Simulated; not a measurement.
# Li3Hg: altered inputs and their outcomes

The task, for Li3Hg: alter the input in ways that users do by mistake, and trace each outcome to its cause.

Computed with an electronic-structure code (DFT PBE, scalar-relativistic, plane waves, PAW for the base; runs at other levels say so in their headings and inputs, unless a step's input says otherwise).

1 further run of the same task is left out (for a broken database entry).

## 1. Starting point

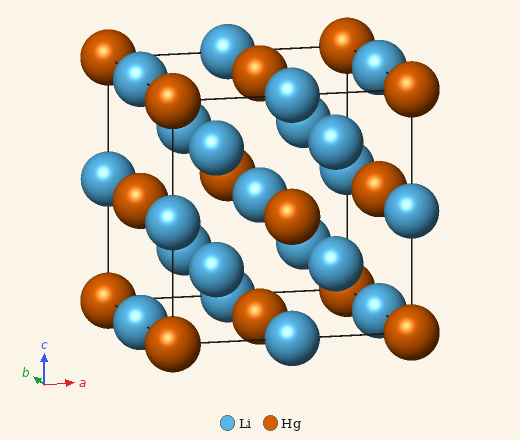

Start, viewed slightly off an axis; lithium blue, mercury orange. Atoms on the faces are drawn again on the opposite ones. The cell drawn here is the conventional one.

Structure file:

```
CELL_PARAMETERS angstrom
0.00000 3.28050 3.28050
3.28050 0.00000 3.28050
3.28050 3.28050 0.00000
ATOMIC_POSITIONS crystal
Li 0.25000 0.25000 0.25000
Li 0.75000 0.75000 0.75000
Li 0.50000 0.50000 0.50000
Hg 0.00000 0.00000 0.00000
```

The structure comes from the Crystallography Open Database; it is used as listed.

## 2. The base run, which the others are set against

input.yaml

```yaml
crystal:
  lattice:
    - [0.0, 3.2805, 3.2805]
    - [3.2805, 0.0, 3.2805]
    - [3.2805, 3.2805, 0.0]
  atoms:
    - { symbol: Li, position: [0.25, 0.25, 0.25] }
    - { symbol: Li, position: [0.75, 0.75, 0.75] }
    - { symbol: Li, position: [0.5, 0.5, 0.5] }
    - { symbol: Hg, position: [0.0, 0.0, 0.0] }
basis:
  ecutwfc: 420
kpoints:
  mp_grid: { grid: [12, 12, 12] }
hamiltonian:
  xc: pbe
scf:
  occupations: { method: gaussian, width: 0.1 }
output:
  forces: true
  stress: true
  eigenvalues: true
  populations: true
```

Its results, from an earlier run: -3607.1655 eV/atom at zero smearing, pressure -0.21 GPa, largest force 0.000 eV/Å, no gap on the mesh, in 6 SCF cycles and 3.5 s.

Besides its fault, a trial may differ from the base in small things (no populations, a cap on cycles, a coarser mesh, a wider smearing) that keep it short.

## 3. Trial 1: an altered input

Edit input.yaml of step 2 so:

```diff
@@ -17,3 +17,3 @@
 scf:
-  occupations: { method: gaussian, width: 0.1 }
+  occupations: { method: fixed }
 output:
@@ -22,2 +22 @@
   eigenvalues: true
-  populations: true
```

The program printed:

```text
Error: inconsistent input (scf.occupations.method, magnetization): a σ = 0 step fill (method: fixed, or a smearing width below the step floor) cannot realise an odd electron count (29) without a locked total moment — the per-k integer fill puts the same N_el/2 bands in each spin channel; set magnetization.spin_polarized: true with magnetization.spin_locking.lock_magnetization: hard and an odd magnetization.initial_magnetization (the unpaired electron then fills one channel), or use a smearing method with a finite width, such as fermi_dirac
```

Wall time 0.06 s (2 threads, shared host); peak memory 0.08 GiB.

Cause: The program refused the input before any cycle. The fault is fixed occupations on a metal. Without a lock, fixed occupations put as many bands into one spin channel as into the other, which a net moment or an odd electron count rules out, and in a metal no fixed count holds at every k-point. The cure is a smearing.

## 4. Trial 2: an altered input

Edit input.yaml of step 2 so:

```diff
@@ -18,2 +18,5 @@
   occupations: { method: gaussian, width: 0.1 }
+  max_iter: 2
+  convergence: { accept_max_iter: true }
+  initial_density: { chi_scale: 0, normalization: atom }
 output:
@@ -22,2 +25 @@
   eigenvalues: true
-  populations: true
```

The program printed:

```text
Warning: output.stress: scf.convergence.accept_max_iter lets an SCF close with its threshold on dr2 unmet. What such a close leaves in the stress no threshold then bounds, and a free energy that looks settled does not show it. To mend it, remove scf.convergence.accept_max_iter
settings of this run that can trade accuracy for cost: scf.convergence.accept_max_iter: true. Do not mix this run's numbers with those of runs without the same settings; the input reference describes each key
Warning: RAYON_NUM_THREADS=2 ignored (pool sized by the plan → 2); use --threads N
Engine: dft, x86_64-unknown-linux-gnu
Pseudopotentials: kind: paw
Pseudopotential: Li, paw, valence charge 3, recommended cutoff 420 eV (normal), Li.paw
Pseudopotential: Hg, paw, valence charge 20, recommended cutoff 420 eV (normal), Hg.paw
Functional definition: PBE
  parameter kappa = 0.804
  parameter beta = 0.06672455060314922
  exchange = pbe_x(kappa = kappa, mu = beta*pi^2/3)
  correlation = pbe_c(beta = beta)
Crystal: 4 atoms, lattice volume = 70.607 Å³
Basis set: ecut = 420 eV, 1411 PW (Γ), exchange–correlation on 64×64×64 points (8 copies of the dense FFT grid, shifted against one another)
Bands: 19, of which v1, the nominal top of the filled ones, is band 15 counted from 1 (14 counted from 0)
Symmetry: 48 space group operations
Space group: Fm-3m (ITA 225), of the structure as read, at distance tolerance 4.1e-5 Å
k-points: 72 of 1728
Non-local potential: Li, projectors of the file, l = 0: 3, l = 1: 2, l = 2: 1
Non-local potential: Hg, projectors of the file, l = 0: 3, l = 1: 2, l = 2: 2, l = 3: 1
PAW form: soft (Blöchl's): semilocal exchange-correlation on the pseudo side does not see the compensation charge
PAW one-centre angular grid: Li, 110 points (default); XC on 64 Gauss nodes
PAW one-centre angular grid: Hg, 590 points (default); XC on 64 Gauss nodes
Initial density: superposition of atomic densities (neutral atoms: chi_scale 0, normalization atom)
Initial wavefunctions: pseudopotential atomic-orbital guess
Functional: x = pbe(κ = 0.804, μ = 0.2195149727645171), c = pbe(β = 0.06672455060314922)
SCF iter   1: F=—  HF=-14429.238680 eV  |F-HF|=—  |Δ(HF+E_count)|=         —  Δρ=3.97e-2  dr2=1.89e0  ethr=3.10e-3  ⟨swp⟩=4.1  Hψ=12249  notcnv=0
preconditioner: auto → Kerker (q_TF=auto, 2.352 Å⁻¹)  [metal: Δε(μ)=0.014 eV  Ē_g=8.251 eV  σ=0.100 eV  W_gap=0.08  n_scr=14 (ndim 8)  ℏωp=17.1 eV  f_vac=0.000  D(μ)=1.66/eV (n_scr^D=14)]
SCF iter   2: F=-14428.529048 eV  HF=-14428.763201 eV  |F-HF|=2.34e-1  |Δ(HF+E_count)|=   4.75e-1  Δρ=1.42e-2  dr2=2.87e-1  ethr=3.10e-3  ⟨swp⟩=4.2  Hψ=8824  notcnv=0
stopped at the declared iteration budget: scf.max_iter = 2 spent with dr2 = 2.9e-1 eV against the standard gate 1.0e-7 eV (scf.convergence.accept_max_iter; the run is reported unconverged — every observable carries the unconverged density's error)
SCF 1 stopped at its iteration budget after 2 iterations (unconverged): F = -14428.529048 eV  dr2 = 2.87e-1
SCF stopped at the declared iteration budget after 2 iterations (unconverged)
Free energy (F): -14428.529048 eV
Harris-Foulkes:  -14428.763201 eV  (|F-HF|=2.34e-1)
Internal energy: -14428.520684 eV  (E = F + TS)
E sigma→0 (E₀):  -14428.524866 eV
Entropy (-TS):   -0.008364 eV (-2.091 meV/atom)
Fermi energy:    6.381230 eV
--- Per-component energies (eV) ---
  E_band       = -777.635555
  E_kinetic    = 664.282054
  E_local      = -3828.363630  (includes V_loc(G=0)·N_el)
  E_nonlocal   = -33.497115
  E_hartree    = 1580.411370
  E_xc         = -252.327218
  E_vxc        = -303.481063  (∫ρ·V_xc dr)
  E_paw        = -10002.762344  (= ΣΔE_a)
  E_vpaw       = -474.314653  (= ΣTr[D̂ρ^β])
  E_aug_tail   = 0.000914  (compensation charges beyond the density's cutoff)
  E_ewald      = -2556.264715
  E_smearing   = -0.008364  (= −TS)
  E_closure    = 0.000000  (closes the sum)
  Σ components = -14428.529048   (vs F -14428.529048, Δ=0.00e0)
--- Forces (eV/Å), atoms counted from 1 ---
  atom   1  Li     0.00000000     0.00000000    -0.00000000
  atom   2  Li     0.00000000     0.00000000    -0.00000000
  atom   3  Li     0.00000000    -0.00000000    -0.00000000
  atom   4  Hg    -0.00000000    -0.00000000     0.00000000
  max |Σ_I F_I| component: 1.62e-17 eV/Å
--- Stress (GPa, compression-positive) ---
       -1.008338      -0.000000       0.000000
        0.000000      -1.008338      -0.000000
       -0.000000      -0.000000      -1.008338
  P = ⅓ Tr σ = -1.0083 GPa (-10.083 kbar)
--- Band table (eV; the first three rows and the last of 72) ---
  k-point 0: bands = ["-108.1971", "-56.5963", "-56.5963", "-56.5963", "-40.1213", "-39.8926", "-39.8856", "-0.1866", "-0.1866", "-0.1866", "-0.0031", "-0.0031", "0.0623", "9.5637", "9.5637", "9.5638", "10.8989", "10.8989", "10.8989"]
  k-point 1: bands = ["-108.1971", "-56.5963", "-56.5963", "-56.5963", "-40.1212", "-39.8925", "-39.8857", "-0.1840", "-0.1797", "-0.1797", "-0.0054", "-0.0054", "0.1195", "8.6606", "9.3947", "9.3947", "11.1886", "11.1886", "11.3338"]
  k-point 2: bands = ["-108.1971", "-56.5963", "-56.5963", "-56.5963", "-40.1209", "-39.8923", "-39.8862", "-0.1821", "-0.1636", "-0.1636", "-0.0090", "-0.0090", "0.2950", "7.3574", "9.1029", "9.1029", "11.2583", "11.2583", "11.3247"]
  k-point 71: bands = ["-108.1971", "-56.5963", "-56.5963", "-56.5963", "-40.1195", "-39.8898", "-39.8898", "-0.1275", "-0.0947", "-0.0947", "-0.0085", "0.0242", "2.0820", "5.2598", "5.2598", "5.6371", "10.7262", "12.4728", "12.7207"]
settings of this run that can trade accuracy for cost: scf.convergence.accept_max_iter: true. Do not mix this run's numbers with those of runs without the same settings; the input reference describes each key
```

Wall time 3.6 s (2 threads of an x86-64 CPU, shared host); peak memory 0.41 GiB.

What went wrong: The run did not converge. The fault is an unconverged density accepted at the iteration limit. The numbers come from a density that isn't self-consistent. Remedy: a higher limit and no acceptance.

## 5. Trial 3

Edit input.yaml of step 2 so:

```diff
@@ -18,2 +18,3 @@
   occupations: { method: gaussian, width: 0.1 }
+  n_extra_bands: 0
 output:
@@ -22,2 +23 @@
   eigenvalues: true
-  populations: true
```

The program printed:

```text
Error: inconsistent input (scf.n_extra_bands, scf.occupations.method): n_bands = 15 leaves no empty band above the 15 bands per channel that the deck's 29 electrons occupy, and the occupations search for the Fermi level (a smearing at a finite width, or tetrahedra): a level found among occupied bands alone can fill a metal as an insulator; raise scf.n_extra_bands until at least 16 bands are solved (omitted, it auto-derives to 19) (see scf.n_extra_bands in the input reference)
```

Run time: 0.06 s. Hardware: 2 threads, shared host; peak memory 0.09 GiB.

What went wrong: The program refused the input before any cycle. The fault is no empty bands beside a smearing. A smearing spreads electrons over states above the Fermi level, and these must be among the bands solved. The cure is more bands, as the default count gives.

## 6. Trial 4

Edit input.yaml of step 2 so:

```diff
@@ -2,5 +2,5 @@
   lattice:
-    - [0.0, 3.2805, 3.2805]
-    - [3.2805, 0.0, 3.2805]
-    - [3.2805, 3.2805, 0.0]
+    - [0.0, 1.7359651485, 1.7359651485]
+    - [1.7359651485, 0.0, 1.7359651485]
+    - [1.7359651485, 1.7359651485, 0.0]
   atoms:
@@ -22,2 +22 @@
   eigenvalues: true
-  populations: true
```

The program printed:

```text
Warning: RAYON_NUM_THREADS=2 ignored (pool sized by the plan → 2); use --threads N
Engine: dft, x86_64-unknown-linux-gnu
Pseudopotentials: kind: paw
Pseudopotential: Li, paw, valence charge 3, recommended cutoff 420 eV (normal), Li.paw
Pseudopotential: Hg, paw, valence charge 20, recommended cutoff 420 eV (normal), Hg.paw
Functional definition: PBE
  parameter kappa = 0.804
  parameter beta = 0.06672455060314922
  exchange = pbe_x(kappa = kappa, mu = beta*pi^2/3)
  correlation = pbe_c(beta = beta)
Crystal: 4 atoms, lattice volume = 10.463 Å³
Basis set: ecut = 420 eV, 181 PW (Γ), exchange–correlation on 36×36×36 points (8 copies of the dense FFT grid, shifted against one another)
Bands: 19, of which v1, the nominal top of the filled ones, is band 15 counted from 1 (14 counted from 0)
Symmetry: 48 space group operations
Space group: Fm-3m (ITA 225), of the structure as read, at distance tolerance 2.2e-5 Å
k-points: 72 of 1728
Non-local potential: Li, projectors of the file, l = 0: 3, l = 1: 2, l = 2: 1
Non-local potential: Hg, projectors of the file, l = 0: 3, l = 1: 2, l = 2: 2, l = 3: 1
PAW form: soft (Blöchl's): semilocal exchange-correlation on the pseudo side does not see the compensation charge
PAW one-centre angular grid: Li, 110 points (default); XC on 64 Gauss nodes
PAW one-centre angular grid: Hg, 590 points (default); XC on 64 Gauss nodes
Initial density: superposition of atomic densities (neutral atoms: chi_scale 0, normalization atom), corrected by the library's trained network
Initial wavefunctions: pseudopotential atomic-orbital guess
Functional: x = pbe(κ = 0.804, μ = 0.2195149727645171), c = pbe(β = 0.06672455060314922)
SCF iter   1: F=—  HF=-14337.568822 eV  |F-HF|=—  |Δ(HF+E_count)|=         —  Δρ=1.67e-1  dr2=1.55e0  ethr=1.77e-3  ⟨swp⟩=5.0  Hψ=6284  notcnv=0
preconditioner: auto → none  [metal: Δε(μ)=0.041 eV  Ē_g=25.069 eV  σ=0.100 eV  W_gap=0.23  n_scr=8 (ndim 8)  ℏωp=44.5 eV  f_vac=0.000  D(μ)=1.07/eV (n_scr^D=14)  sad-step TF]
SCF iter   2: F=—  HF=-14337.248094 eV  |F-HF|=—  |Δ(HF+E_count)|=   3.21e-1  Δρ=9.92e-2  dr2=5.93e-1  ethr=1.77e-3  ⟨swp⟩=2.0  Hψ=2997  notcnv=0  defer=27
SCF iter   3: F=—  HF=-14337.173959 eV  |F-HF|=—  |Δ(HF+E_count)|=   7.41e-2  Δρ=4.31e-3  dr2=6.50e-4  ethr=1.77e-3  ⟨swp⟩=2.5  Hψ=2528  notcnv=0  defer=27
SCF iter   4: F=—  HF=-14337.175422 eV  |F-HF|=—  |Δ(HF+E_count)|=   1.46e-3  Δρ=2.37e-3  dr2=4.01e-4  ethr=2.24e-6  ⟨swp⟩=2.0  Hψ=2412  notcnv=0  defer=27
SCF iter   5: F=—  HF=-14337.175435 eV  |F-HF|=—  |Δ(HF+E_count)|=   1.26e-5  Δρ=6.85e-4  dr2=3.19e-5  ethr=1.38e-6  ⟨swp⟩=2.0  Hψ=2277  notcnv=0  defer=27
SCF iter   6: F=—  HF=-14337.175418 eV  |F-HF|=—  |Δ(HF+E_count)|=   1.64e-5  Δρ=1.13e-4  dr2=7.39e-7  ethr=1.10e-7  ⟨swp⟩=2.1  Hψ=1979  notcnv=0  defer=27
SCF iter   7: F=-14337.175419 eV  HF=-14337.175419 eV  |F-HF|=1.39e-8  |Δ(HF+E_count)|=   6.99e-7  Δρ=1.42e-5  dr2=1.02e-8  ethr=3.45e-10  ⟨swp⟩=6.6  Hψ=6314  notcnv=0
SCF 1 converged in 7 iterations: F = -14337.175419 eV  dr2 = 1.02e-8
SCF converged after 7 iterations
Free energy (F): -14337.175419 eV
Harris-Foulkes:  -14337.175419 eV  (|F-HF|=1.39e-8)
Internal energy: -14337.173042 eV  (E = F + TS)
E sigma→0 (E₀):  -14337.174231 eV
Entropy (-TS):   -0.002377 eV (-0.594 meV/atom)
Fermi energy:    58.143203 eV
--- Per-component energies (eV) ---
  E_band       = 411.357728
  E_kinetic    = 874.900188
  E_local      = -520.029636  (includes V_loc(G=0)·N_el)
  E_nonlocal   = 5.129873
  E_hartree    = 461.580458
  E_xc         = -297.736623
  E_vxc        = -364.414706  (∫ρ·V_xc dr)
  E_paw        = -10030.376561  (= ΣΔE_a)
  E_vpaw       = -507.387006  (= ΣTr[D̂ρ^β])
  E_aug_tail   = 0.001397  (compensation charges beyond the density's cutoff)
  E_ewald      = -4830.642138
  E_smearing   = -0.002377  (= −TS)
  E_closure    = 0.000000  (closes the sum)
  Σ components = -14337.175419   (vs F -14337.175419, Δ=0.00e0)
--- Forces (eV/Å), atoms counted from 1 ---
  atom   1  Li     0.00000000     0.00000000     0.00000000
  atom   2  Li    -0.00000000     0.00000000     0.00000000
  atom   3  Li     0.00000000    -0.00000000     0.00000000
  atom   4  Hg    -0.00000000     0.00000000     0.00000000
  max |Σ_I F_I| component: 3.70e-17 eV/Å
--- Stress (GPa, compression-positive) ---
     2567.260973      -0.000000      -0.000000
       -0.000000    2567.260973       0.000000
       -0.000000      -0.000000    2567.260973
  P = ⅓ Tr σ = 2567.2610 GPa (25672.610 kbar)
--- Band table (eV; the first three rows and the last of 72) ---
  k-point 0: bands = ["-67.4608", "-16.0610", "-16.0610", "-16.0610", "-4.3928", "-0.2370", "4.4846", "33.7739", "33.7739", "33.7739", "38.8995", "38.8995", "50.5873", "56.8772", "56.8772", "56.8772", "77.1820", "77.1820", "77.1820"]
  k-point 1: bands = ["-67.4421", "-16.2638", "-16.0731", "-16.0731", "-4.1047", "-0.3288", "4.4108", "33.9507", "33.9507", "34.1727", "38.6998", "38.6998", "50.3860", "57.3787", "57.6359", "57.6359", "73.5595", "75.0838", "75.0838"]
  k-point 2: bands = ["-67.3916", "-16.7769", "-16.1059", "-16.1059", "-3.3813", "-0.5354", "4.2018", "34.3388", "34.3388", "35.3153", "38.3815", "38.3815", "49.8015", "58.5679", "59.7234", "59.7234", "69.8023", "71.0267", "71.0267"]
  k-point 71: bands = ["-67.1327", "-17.5831", "-17.5831", "-16.6037", "-0.5517", "-0.5517", "2.4207", "36.6505", "37.6921", "41.1126", "41.1126", "41.7889", "48.3851", "52.5575", "52.5575", "60.7921", "73.5197", "73.5197", "73.7446"]
```

It took 1.3 s on 2 threads of an x86-64 CPU, shared host; peak memory 0.32 GiB.

What went wrong: The run ends without an error, yet its numbers are not those of the crystal and state that were meant. The fault is lattice vectors converted from bohr twice. Every length is 0.529 of its true value, so the cell is crushed to 15 % of its volume. It gives an energy at zero smearing 22.87 eV per atom above the sound run's and a pressure of 2567.3 GPa against -0.2. Remedy: the vectors in angstrom.

## 7. Trial 5

Edit input.yaml of step 2 so:

```diff
@@ -16,2 +16,3 @@
   xc: pbe
+  hubbard: { sites: [{ species: Fe, l: d, u_eff: 4.0 }] }
 scf:
@@ -22,2 +23 @@
   eigenvalues: true
-  populations: true
```

The program printed:

```text
Error: inconsistent input (hamiltonian.hubbard.sites[].species, crystal.atoms): hamiltonian.hubbard: Fe is not a species of this cell
```

Wall time 0.11 s (2 threads, shared host); peak memory 0.09 GiB.

Cause: The input was turned down. The fault is a Hubbard U on a species that isn't in the cell. The entry names no atom of the cell. Remedy: the entry removed.

(Continued in part 2 of 2.)
